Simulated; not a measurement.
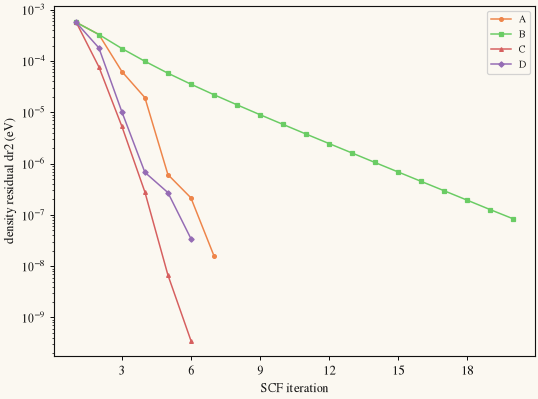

Convergence of one system under several settings.
- system: HBr (Cmc2_1, 4 atoms in the cell)
- method: unnamed code, DFT, PBE, PAW, plane waves, scalar-relativistic; cutoff 420 eV, 5×5×4 k-mesh, Fermi–Dirac smearing of 0.05 eV
All start from atomic densities corrected by a trained network.
Iteration limit: 50.

A: Anderson, beta 0.2, history 12, no preconditioner
B: linear mixing, beta 0.2, no preconditioner
C: 1 band beyond the filled ones
D: Anderson, beta 1.0, history 2, no preconditioner

Which runs converged, and in how many iterations?

Answer. Run C converged in 6 iterations. Run D converged in 6 iterations. Run A converged in 7 iterations. Run B converged in 20 iterations.

The converged runs agree in energy within 1 meV per atom.

Run times: 4 timed runs behind this (inputs of 4 atoms) needed 2.7 to 4.6 s of wall time each, on 2 threads (processor not recorded). The program was a development build.
